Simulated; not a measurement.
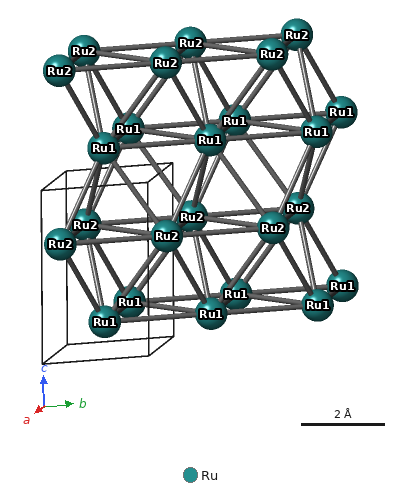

Figure 1. The structure (ball-and-stick view of the cell of the calculation, repeated 2 × 3 × 2, seen slightly off an axis; atoms are numbered from 1 in the order of the input).

## Two runs on Ru

System: Ru (P-1, 2 atoms in the cell).
Method of run A: DFT, PBE, all-electron LAPW, scalar-relativistic, no spin polarisation.

The structure derives from an entry of the Crystallography Open Database. Text and figures count atoms from 1; the logs count them from 0 in places.

The input, run A:
```yaml
crystal:
  lattice:
    - [2.7057993342, 0.04058699, 0.04058699]
    - [-1.3177503027, 2.322997466, 0.0148558694]
    - [0.0642285, 0.0642285, 4.2819]
  atoms:
    - { symbol: Ru, position: [0.3333333333, 0.6666666667, 0.25] }
    - { symbol: Ru, position: [0.6666666667, 0.3333333333, 0.75] }
kpoints:
  mp_grid: { grid: [14, 14, 8] }
  band_path:
    path:
      - [0.0, 0.0, 0.0]
      - [0.0, -0.5, 0.0]
      - [0.0, 0.0, 0.5]
      - [0.0, 0.0, 0.0]
      - [-0.5, 0.0, 0.0]
      - [-0.5, 0.5, -0.5]
      - [0.0, 0.0, 0.0]
      - [-0.5, 0.0, -0.5]
      - [-0.5, 0.5, 0.0]
    npoints: 5
scf:
  occupations: { method: fermi_dirac, width: 0.03 }
hamiltonian:
  xc: pbe
  pseudopotentials: { kind: all_electron, lapw: { basis_error: 0.0005 } }
output:
  forces: true
  stress: true
  eigenvalues: true
```

Launched with:
```bash
dft run input.yaml --threads 1 --pin off --max-ram 3072MiB --backend cpu --events-out ev --progress --plain --runs-dir out
```

Hardware: 1 thread of Intel Xeon (Sapphire Rapids), 64 GiB of memory available, shared host.

Output, shortened to warnings, some set-up lines, iterations and results (run A):
```
Basis set: ecut = 311.2032487514646 eV, 325 PW (Γ), exchange–correlation at level 2
Symmetry: 2 space group operations
k-points: 788 of 1568
Initial density: superposition of atomic densities (chi_scale 0.1, normalization cell)
[...]
SCF iter   1: F=—  HF=-246591.514328 eV  |F-HF|=—  |Δ(HF+E_count)|=         —  Δρ=5.33e-2  dr2=3.95e-1  ethr=6.15e-4  ⟨swp⟩=2.5  Hψ=188074  notcnv=0
SCF iter   2: F=—  HF=-246590.354168 eV  |F-HF|=—  |Δ(HF+E_count)|=    1.16e0  Δρ=1.37e-2  dr2=3.59e-2  ethr=5.60e-5  ⟨swp⟩=2.0  Hψ=159472  notcnv=0
SCF iter   3: F=—  HF=-246590.320854 eV  |F-HF|=—  |Δ(HF+E_count)|=   3.33e-2  Δρ=1.23e-2  dr2=3.00e-2  ethr=5.60e-5  ⟨swp⟩=2.0  Hψ=92050  notcnv=0
SCF iter   4: F=—  HF=-246590.317444 eV  |F-HF|=—  |Δ(HF+E_count)|=   3.41e-3  Δρ=5.86e-3  dr2=8.04e-3  ethr=4.69e-5  ⟨swp⟩=2.0  Hψ=79437  notcnv=0
SCF iter   5: F=—  HF=-246590.317144 eV  |F-HF|=—  |Δ(HF+E_count)|=   3.00e-4  Δρ=1.54e-3  dr2=6.49e-4  ethr=1.26e-5  ⟨swp⟩=2.0  Hψ=89148  notcnv=0
SCF iter   6: F=—  HF=-246590.317167 eV  |F-HF|=—  |Δ(HF+E_count)|=   2.35e-5  Δρ=2.75e-4  dr2=1.87e-5  ethr=1.01e-6  ⟨swp⟩=2.0  Hψ=89234  notcnv=0
SCF iter   7: F=—  HF=-246590.317164 eV  |F-HF|=—  |Δ(HF+E_count)|=   3.61e-6  Δρ=4.47e-5  dr2=5.40e-7  ethr=2.93e-8  ⟨swp⟩=2.0  Hψ=89233  notcnv=0
SCF iter   8: F=-246590.317164 eV  HF=-246590.317164 eV  |F-HF|=4.62e-8  |Δ(HF+E_count)|=   2.33e-7  Δρ=1.35e-5  dr2=5.14e-8  ethr=8.44e-10  ⟨swp⟩=2.0  Hψ=89233  notcnv=0
SCF 1 converged in 8 iterations: F = -246590.317164 eV  dr2 = 5.14e-8
NSCF: frozen V_eff on 41 k-points
SCF converged after 8 iterations
Free energy (F): -246590.317164 eV
Harris-Foulkes:  -246590.317164 eV  (|F-HF|=4.62e-8)
Internal energy: -246590.310778 eV  (E = F + TS)
E sigma→0 (E₀):  -246590.313971 eV
Entropy (-TS):   -0.006385 eV (-3.193 meV/atom)
Fermi energy:    25.782148 eV
--- Per-component energies (eV) ---
  E_band       = -9928.710013
  E_kinetic    = 256426.219738
  E_xc         = -7283.230772
  E_electrostatic = -495733.299745  (all electrons and nuclei)
  E_smearing   = -0.006385  (= −TS)
  E_closure    = 0.000000  (closes the sum)
  E_atoms      = -246571.887780  (free atoms, spherical and without spin; not in F)
  Σ components = -246590.317164   (vs F -246590.317164, Δ=0.00e0)
  Basis errors (estimates in eV, not in F): energy 1.1e-4 per atom: plane waves 1.0e-4 (5.3e-5 summed), levels above the bands 1.7e-176, relativity 3.5e-8, radial functions 1.3e-5, core shells 7.6e-8; eigenvalues (radial functions only) 8.2e-7; not estimated: angular momenta, meshes, grids; target …
--- Forces (eV/Å), atoms counted from 1 ---
  atom   1  Ru    -0.07236794    -0.00456900     0.03771568
  atom   2  Ru     0.07236794     0.00456900    -0.03771568
  max |Σ_I F_I| component: 0.00e0 eV/Å
--- Stress (GPa, compression-positive) ---
        5.791612      -5.887130      -5.637805
       -5.887130       5.797271      -5.675123
       -5.637805      -5.675123       4.380940
  P = ⅓ Tr σ = 5.3233 GPa (53.233 kbar)
```

For run B the input was changed thus:
```diff
-    - [2.7057993342, 0.04058699, 0.04058699]
-    - [-1.3177503027, 2.322997466, 0.0148558694]
-    - [0.0642285, 0.0642285, 4.2819]
+    - [2.7057993342, 0.0135289967, 0.0135289967]
+    - [-1.3411832123, 2.3365264627, 0.0049519565]
+    - [0.0214095, 0.0214095, 4.2819]
```

Predict how the results change.

With the same functional and potentials, run B lies 19.7 meV per atom lower. The pressure goes from 5.32 to 4.58 GPa. The largest force goes from 0.082 to 0.042 eV/Å. The number of SCF iterations is the same. The plane waves at Γ go from 325 to 313.

Output, shortened to warnings, some set-up lines, iterations and results (run B):
```
Basis set: ecut = 304.582099654035 eV, 313 PW (Γ), exchange–correlation at level 2
Symmetry: 2 space group operations
k-points: 788 of 1568
Initial density: superposition of atomic densities (chi_scale 0.1, normalization cell)
[...]
SCF iter   1: F=—  HF=-246591.561916 eV  |F-HF|=—  |Δ(HF+E_count)|=         —  Δρ=5.06e-2  dr2=3.47e-1  ethr=5.41e-4  ⟨swp⟩=2.5  Hψ=188501  notcnv=0
SCF iter   2: F=—  HF=-246590.396410 eV  |F-HF|=—  |Δ(HF+E_count)|=    1.17e0  Δρ=1.26e-2  dr2=2.96e-2  ethr=4.62e-5  ⟨swp⟩=2.0  Hψ=159658  notcnv=0
SCF iter   3: F=—  HF=-246590.360132 eV  |F-HF|=—  |Δ(HF+E_count)|=   3.63e-2  Δρ=1.15e-2  dr2=2.56e-2  ethr=4.62e-5  ⟨swp⟩=2.0  Hψ=92115  notcnv=0
SCF iter   4: F=—  HF=-246590.356517 eV  |F-HF|=—  |Δ(HF+E_count)|=   3.62e-3  Δρ=5.31e-3  dr2=6.63e-3  ethr=4.01e-5  ⟨swp⟩=2.0  Hψ=79863  notcnv=0
SCF iter   5: F=—  HF=-246590.356465 eV  |F-HF|=—  |Δ(HF+E_count)|=   5.18e-5  Δρ=1.42e-3  dr2=5.52e-4  ethr=1.04e-5  ⟨swp⟩=2.0  Hψ=89125  notcnv=0
SCF iter   6: F=—  HF=-246590.356491 eV  |F-HF|=—  |Δ(HF+E_count)|=   2.66e-5  Δρ=2.49e-4  dr2=1.47e-5  ethr=8.63e-7  ⟨swp⟩=2.0  Hψ=89217  notcnv=0
SCF iter   7: F=—  HF=-246590.356489 eV  |F-HF|=—  |Δ(HF+E_count)|=   2.94e-6  Δρ=4.57e-5  dr2=5.59e-7  ethr=2.29e-8  ⟨swp⟩=2.0  Hψ=89217  notcnv=0
SCF iter   8: F=-246590.356488 eV  HF=-246590.356488 eV  |F-HF|=6.49e-8  |Δ(HF+E_count)|=   2.26e-7  Δρ=1.52e-5  dr2=6.61e-8  ethr=8.74e-10  ⟨swp⟩=2.0  Hψ=89217  notcnv=0
SCF 1 converged in 8 iterations: F = -246590.356488 eV  dr2 = 6.61e-8
NSCF: frozen V_eff on 41 k-points
SCF converged after 8 iterations
Free energy (F): -246590.356488 eV
Harris-Foulkes:  -246590.356488 eV  (|F-HF|=6.49e-8)
Internal energy: -246590.349812 eV  (E = F + TS)
E sigma→0 (E₀):  -246590.353150 eV
Entropy (-TS):   -0.006676 eV (-3.338 meV/atom)
Fermi energy:    25.757955 eV
--- Per-component energies (eV) ---
  E_band       = -9929.937779
  E_kinetic    = 256425.896688
  E_xc         = -7283.179107
  E_electrostatic = -495733.067393  (all electrons and nuclei)
  E_smearing   = -0.006676  (= −TS)
  E_closure    = 0.000000  (closes the sum)
  E_atoms      = -246571.887780  (free atoms, spherical and without spin; not in F)
  Σ components = -246590.356488   (vs F -246590.356488, Δ=0.00e0)
  Basis errors (estimates in eV, not in F): energy 1.1e-4 per atom: plane waves 9.9e-5 (5.1e-5 summed), levels above the bands 2.2e-174, relativity 4.2e-8, radial functions 9.9e-6, core shells 5.5e-8; eigenvalues (radial functions only) 3.5e-7; not estimated: angular momenta, meshes, grids; target …
--- Forces (eV/Å), atoms counted from 1 ---
  atom   1  Ru    -0.04146600    -0.00138093     0.00465753
  atom   2  Ru     0.04146600     0.00138093    -0.00465753
  max |Σ_I F_I| component: 0.00e0 eV/Å
--- Stress (GPa, compression-positive) ---
        5.142288      -1.975449      -1.948363
       -1.975449       5.124879      -1.950783
       -1.948363      -1.950783       3.486551
  P = ⅓ Tr σ = 4.5846 GPa (45.846 kbar)
```

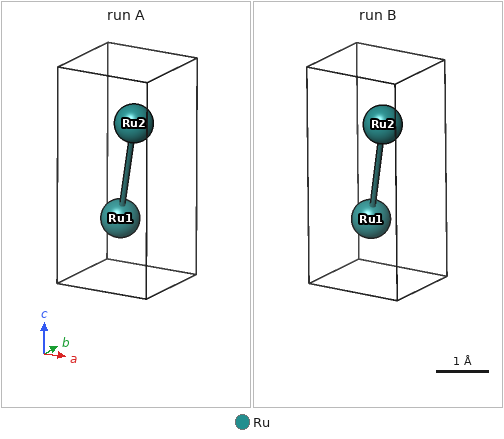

Figure 2. The two input geometries at one scale (ball-and-stick view of the cell of the calculation, seen slightly off an axis). No atom moves by more than 0.005 Å relative to the cell. Cell: a stays at 2.706 Å, b 2.671 → 2.694 Å (+0.9 %), c 4.283 → 4.282 Å (0.0 %), α 89.4° → 89.8°, β 88.3° → 89.4°, γ 118.7° → 119.6°. Volume +0.1 %. Among the contacts that change: Ru1–Ru2 2.714 → 2.672 Å, Ru1–Ru1 2.742 → 2.718 Å.

The two runs side by side:

```csv
quantity,run A,run B
outcome,converged,converged
free energy per atom (eV),−123295.1586,−123295.1782
"energy per atom, smearing taken to zero (eV)",−123295.1570,−123295.1766
pressure (GPa),5.32,4.58
volume per atom (Å³),13.57,13.57
largest force (eV/Å),0.082,0.042
SCF iterations,8,8
irreducible k-points,788,788
plane waves at Γ,325,313
wall time (shared host),3.2 min,3.2 min
```

For run A: The cell is under a pressure of 5.3 GPa at this level, so it is not at its volume of zero pressure.
